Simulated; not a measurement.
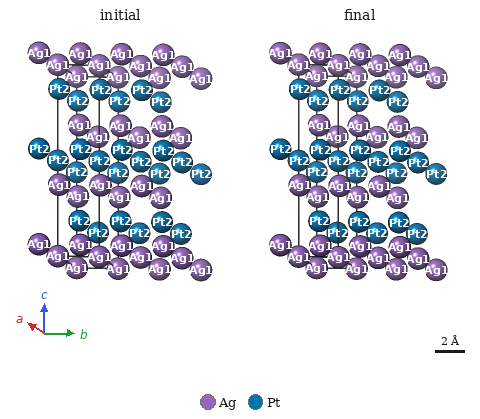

The structure of solid AgPt (a generated structure, set up in R-3m) (coarse preliminary run) before (left) and after (right) a relaxation, at one scale.

A spheres-only model of the conventional cell (3 times the calculation's cell), repeated 2 × 3 × 1 with one cell outlined, seen from a free direction. Lengths and directions refer to the drawn axes.

Case: Au → Pt on all its sites, cell and atoms relaxed.

The calculation used an electronic-structure code, DFT PBEsol, scalar-relativistic, plane waves, PAW.

Input
```yaml
crystal:
  lattice:
    - [1.4402019312, 0.8315009726, 4.6780747944]
    - [-1.4402019312, 0.8315009726, 4.6780747944]
    - [0.0, -1.6630019453, 4.6780747944]
  atoms:
    - { symbol: Ag, position: [0.0, 0.0, 0.0] }
    - { symbol: Pt, position: [0.5, 0.5, 0.5] }
basis:
  ecutwfc: 420
kpoints:
  mp_grid: { grid: [9, 9, 9] }
hamiltonian:
  xc: pbesol
scf:
  occupations: { method: gaussian, width: 0.1 }
output:
  forces: true
  stress: true
  eigenvalues: true
relax:
  adjacent_minimum: "off"
  f_tol: 0.05
  max_steps: 60
  cell: { stress_tol: 0.5 }
```

Question: Summarise the run.

Answer: The atoms keep their places relative to the cell (all moves are under 0.005 Å). The volume changes by −7.3 %, with a = b 2.880 → 2.770 Å (−3.8 %), c 14.034 → 14.079 Å (+0.3 %). Among the contacts that change: Pt2–Pt2 2.880 → 2.770 Å, Ag1–Ag1 2.880 → 2.770 Å, Ag1–Pt2 2.870 → 2.840 Å. The space group stays R-3m (No. 166). The energy falls by 0.128 eV per cell of the calculation in 4 accepted moves (5 points after the start). All forces vanish by symmetry, so only the cell relaxes. Pressure: −12.27 GPa at the start and 0.03 GPa at the end. The SCF was repeated once at an unchanged geometry on a basis and grid sized afresh for the cell, which shifted the energy by 1.0 meV per cell of the calculation at most. The run took about 15 core-seconds on a shared host.
